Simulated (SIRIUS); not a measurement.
**A series of single points on Ge**

System: Ge (Fd-3m, 2 atoms in the cell).
Method: Kohn-Sham DFT of a periodic cell, PBEsol, dojo-sr-pbesol-0.4.1-standard, no spin polarisation (SIRIUS 7.10.0).

The 7 runs differ only in the geometry, by an even scaling of the cell at fixed fractional positions. The structure derives from an entry of the Crystallography Open Database.

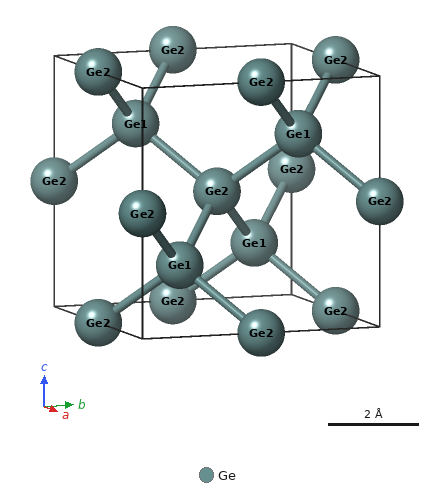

Figure 1. The structure of run 4 (ball-and-stick view of the cell 4 times as large as that of the calculation, set on its symmetry axes, seen slightly off an axis; atoms are numbered from 1 in the order of the input).

## Input of run 4
```
{
  "control": {
    "processing_unit": "cpu",
    "verbosity": 2,
    "num_bands_to_print": 22,
    "print_forces": true,
    "print_stress": true
  },
  "parameters": {
    "electronic_structure_method": "pseudopotential",
    "xc_functionals": ["XC_GGA_X_PBE_SOL", "XC_GGA_C_PBE_SOL"],
    "gk_cutoff": 8.9,
    "pw_cutoff": 17.8,
    "ngridk": [8, 8, 8],
    "shiftk": [0, 0, 0],
    "smearing": "fermi_dirac",
    "smearing_width": 0.0018374661,
    "num_bands": 22,
    "num_mag_dims": 0,
    "num_dft_iter": 100,
    "energy_tol": 1e-08,
    "density_tol": 1e-06
  },
  "iterative_solver": {
    "type": "davidson",
    "min_tolerance": 1e-09,
    "tolerance_scale": [0.1, 0.25]
  },
  "mixer": {
    "type": "anderson",
    "beta": 0.7,
    "max_history": 8
  },
  "settings": {
    "tol_ne": 1e-10,
    "pseudo_grid_cutoff": 6.5
  },
  "unit_cell": {
    "lattice_vectors": [
      [0.0, 5.345865131215, 5.345865131215],
      [5.345865131215, 0.0, 5.345865131215],
      [5.345865131215, 5.345865131215, 0.0]
    ],
    "atom_coordinate_units": "lattice",
    "atom_types": ["Ge"],
    "atom_files": {
      "Ge": "Ge.json"
    },
    "atoms": {
      "Ge": [
        [0.75, 0.75, 0.75],
        [0.5, 0.5, 0.5]
      ]
    }
  }
}
```

Command:
```bash
upf_to_json Ge.upf
OMP_NUM_THREADS=1 sirius.scf --input=sirius.json --output=out.json --task=0
```

Lattice vectors (Å) and fractional positions of run 4:
```
   0.000000    2.828910    2.828910
   2.828910    0.000000    2.828910
   2.828910    2.828910    0.000000
Ge  0.750000  0.750000  0.750000
Ge  0.500000  0.500000  0.500000
```

Run 3 differs from it as follows:
```diff
-      [0.0, 5.345865131215, 5.345865131215],
-      [5.345865131215, 0.0, 5.345865131215],
-      [5.345865131215, 5.345865131215, 0.0]
+      [0.0, 5.309985760734, 5.309985760734],
+      [5.309985760734, 0.0, 5.309985760734],
+      [5.309985760734, 5.309985760734, 0.0]
```

## Results, with one run withheld

| run | volume per atom (Å³) | free energy per atom, from the lowest run given (meV) | pressure (GPa) | gap on the mesh (eV) |
| --- | --- | --- | --- | --- |
| 1 | 21.281 | 25.38 | 5.64 | 0.32 |
| 2 | 21.733 | 12.12 | 3.76 | 0.25 |
| 3 | 22.186 | ? | ? | ? |
| 4 | 22.639 | 0.02 | 0.65 | 0.00 |
| 5 | 23.092 | 0.00 | −0.65 | 0.00 |
| 6 | 23.545 | 3.50 | −1.83 | 0.00 |
| 7 | 23.997 | 10.18 | −2.89 | 0.00 |

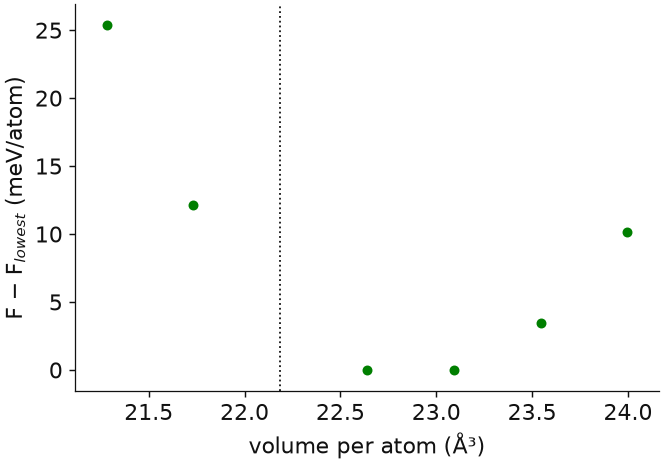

Figure 2. Free energy per atom of the runs given; the dotted line marks run 3.

Fit the runs given and predict run 3.

A cubic polynomial in V^(−2/3) (the Birch–Murnaghan form), fitted to the 6 runs given, misses them by at most 0.05 meV per atom. With x = V^(−2/3) − 0.12480 Å⁻², it reads F = −0.18476 + 892.2 x + 6.93e+05 x² + 2.3307e+06 x³ (meV per atom). At run 3 it gives 3.86 meV per atom, and the run itself gives 3.88. The slope of the fit gives a pressure −dF/dV of 2.12 GPa there, and the run prints 2.09 GPa. The fit has its minimum at 22.859 Å³ per atom, where V d²F/dV² gives 66.1 GPa: the bulk modulus at this level, since symmetry fixes the shape and the positions. The gap on the mesh lies between 0.00 eV (run 7) and 0.32 eV (run 1); run 3 has 0.17 eV. These are gaps of this functional on this mesh, which can miss the band edges; they aren't the measured gap.

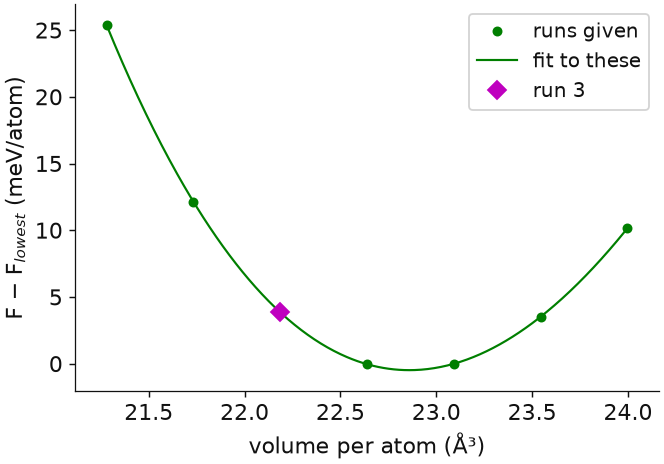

Figure 3. The fit and the withheld run.

## Some lines of the output (run 3)
```
[...]
[find] band gap (eV)                  :       0.16997287
[find] Efermi                         :       0.35931586
[find] Total energy                   :    -178.40271594 (Ha),    -356.80543188 (Ry)
[find] Free energy (E-TS)             :    -178.40274152 (Ha),    -356.80548304 (Ry)
[find] band gap (eV)                  :       0.17010738
[find] Efermi                         :       0.35931494
[find] Total energy                   :    -178.40271595 (Ha),    -356.80543191 (Ry)
[find] Free energy (E-TS)             :    -178.40274154 (Ha),    -356.80548308 (Ry)
[find] band gap (eV)                  :       0.17004418
[find] Efermi                         :       0.35931536
[find] band gap (eV)                  :       0.17004700
[find] Efermi                         :       0.35931562
[find] band gap (eV)                  :       0.17004559
[find] Efermi                         :       0.35931540
```

Time and hardware: 7 timed runs behind this (PBEsol single point; inputs of 2 atoms) took 52 to 55 s of wall time each (median 53 s), on one thread of Arm Neoverse V1. The hosts were shared with other jobs.
